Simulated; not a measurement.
System: TaTe₄, space group P4/mcc (No. 124).

The cell holds 10 atoms.

Computed with an electronic-structure code: volume and cell lengths of one structure relaxed by several density functionals; plane waves with PAW datasets, Γ-centred k mesh. All runs: no spin polarisation.

| setting | value |
| --- | --- |
| occupations | Gaussian |
| smearing width | 0.1 eV |

The space group named is that of the starting cell.

Predict the volume by functional. The cases: PBE; PBE+D3(BJ); LDA.

LDA gives 27.99 Å³/atom, PBE+D3(BJ) 28.44 Å³/atom and PBE 30.54 Å³/atom.

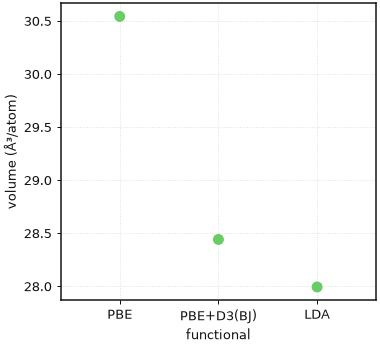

Limits of the calculation: structure snapped to symmetry.

Timing: 3 of the runs behind this (inputs of 10 atoms) took 2.2 to 3.6 min of wall time each, on 2 threads of Arm Neoverse V2. The hosts were shared, so the times are rough. The program was a development build.
